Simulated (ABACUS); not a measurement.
**A series of single points on ZrSe2**

System: ZrSe2 (3 atoms in the cell).
Method: Kohn-Sham DFT of a periodic cell, PBEsol, PseudoDojo NC SR 0.4.1 PBEsol standard, no spin polarisation (ABACUS 3.10.1).

The 7 runs differ only in the geometry, by an even scaling of the cell at fixed fractional positions. The structure derives from an entry of the Crystallography Open Database.

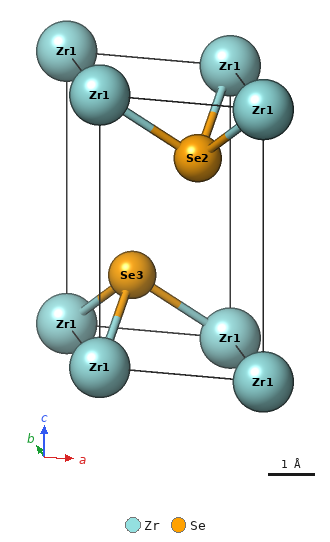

Figure 1. The structure of run 4 (ball-and-stick view of the cell of the calculation, seen slightly off an axis; atoms are numbered from 1 in the order of the input). An atom can appear more than once, as a periodic image.

### The input of run 4
```
INPUT_PARAMETERS
suffix              ZrSe2
calculation         scf
basis_type          pw
pseudo_dir          ./
symmetry            1
dft_functional      pbesol
ecutwfc             87
pseudo_rcut         7
nspin               1
nbands              27
ks_solver           dav
smearing_method     fd
smearing_sigma      0.00367493
scf_thr             1e-08
scf_nmax            100
mixing_type         broyden
mixing_beta         0.7
cal_force           1
cal_stress          1
kpar                4
```

### File STRU of run 4
```
ATOMIC_SPECIES
Zr 91.2240 Zr.upf
Se 78.9710 Se.upf

LATTICE_CONSTANT
1.8897261246

LATTICE_VECTORS
3.7980000000 0.0000000000 0.0000000000
-1.8990000000 3.2891644836 0.0000000000
0.0000000000 0.0000000000 6.1920000000

ATOMIC_POSITIONS
Direct

Zr
0.0
1
0.0000000000 0.0000000000 0.0000000000 1 1 1

Se
0.0
2
0.6666666667 0.3333333333 0.7500000000 1 1 1
0.3333333333 0.6666666667 0.2500000000 1 1 1
```

### File KPT of run 4
```
K_POINTS
0
Gamma
8 8 5 0 0 0
```

Command:
```bash
OMP_NUM_THREADS=1 mpirun -np 4 abacus > log
```

Run 3 differs from it as follows:
```diff
-3.7980000000 0.0000000000 0.0000000000
--1.8990000000 3.2891644836 0.0000000000
-0.0000000000 0.0000000000 6.1920000000
+3.7725092991 0.0000000000 0.0000000000
+-1.8862546495 3.2670888890 0.0000000000
+0.0000000000 0.0000000000 6.1504417008
```

### Results, with one run withheld

| run | volume per atom (Å³) | free energy per atom, from the lowest run given (meV) | pressure (GPa) | gap on the mesh (eV) |
| --- | --- | --- | --- | --- |
| 1 | 24.237 | 13.26 | 4.20 | 0.28 |
| 2 | 24.753 | 2.98 | 2.21 | 0.31 |
| 3 | 25.268 | ? | ? | ? |
| 4 | 25.784 | 0.00 | −1.19 | 0.35 |
| 5 | 26.300 | 6.18 | −2.64 | 0.38 |
| 6 | 26.815 | 16.80 | −3.95 | 0.40 |
| 7 | 27.331 | 31.43 | −5.14 | 0.42 |

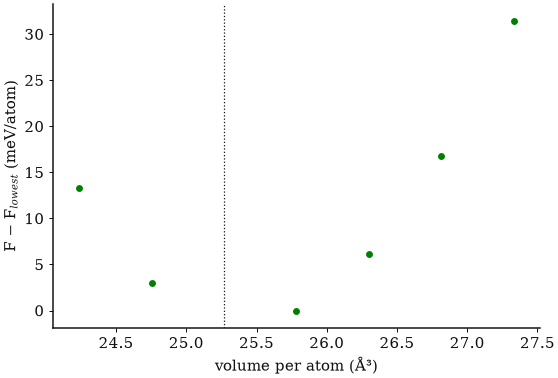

Figure 2. Free energy per atom of the runs given; the dotted line marks run 3.

Fit the runs given and predict run 3.

A cubic polynomial in V^(−2/3) (the Birch–Murnaghan form), fitted to the 6 runs given, misses them by at most 0.01 meV per atom. With x = V^(−2/3) − 0.11444 Å⁻², it reads F = 0.36669 − 2781.3 x + 1.082e+06 x² + 4.1621e+05 x³ (meV per atom). At run 3 it gives −1.24 meV per atom, and the run itself gives −1.25. The slope of the fit gives a pressure −dF/dV of 0.43 GPa there, and the run prints 0.42 GPa. The fit has its minimum at 25.402 Å³ per atom, where V d²F/dV² gives 81.4 GPa. Cell shape and fractional positions are held, so this is the stiffness under even scaling; the relaxed bulk modulus wasn't computed and can be far lower in a crystal of layers, chains or molecules like this one. The gap on the mesh goes, without turning, from 0.28 eV in run 1 to 0.42 eV in run 7; run 3 has 0.33 eV. These are gaps of this functional on this mesh, which can miss the band edges; they aren't the measured gap.

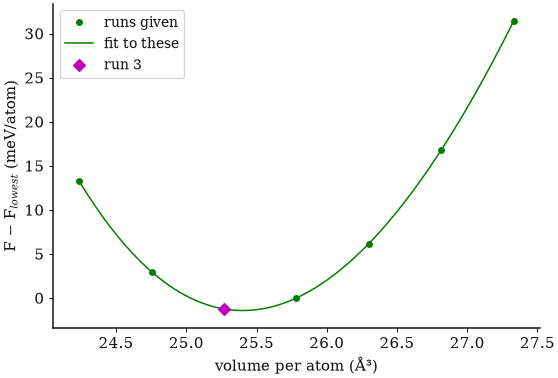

Figure 3. The fit and the withheld run.

### Some lines of the output (run 3)
```
[...]
                             Volume (A^3) = 75.8049
 E_Fermi        0.6865163431         9.3405340362
 E_Fermi        0.6849369447         9.3190452193
 E_Fermi        0.6934855776         9.4353553355
 E_Fermi        0.6927308870         9.4250872433
 E_Fermi        0.6931194828         9.4303743614
 E_Fermi        0.6933218832         9.4331281591
 E_Fermi        0.6933010420         9.4328446007
 E_KS(sigma->0) -585.9255667085      -7971.9263111140
 E_Fermi        0.6933040537         9.4328855771
 final etot is -7971.9266787 eV
 EFERMI = 9.4328855771 eV
 TOTAL-PRESSURE: 4.236433 KBAR
 !FINAL_ETOT_IS -7971.9266786617463367 eV
```

Cost: 7 timed runs behind this (PBEsol equation of state; inputs of 3 atoms) took 25 to 33 s of wall time each (median 26 s), on 4 MPI ranks of Intel Xeon 6975P-C (Granite Rapids). The hosts were shared with other jobs.
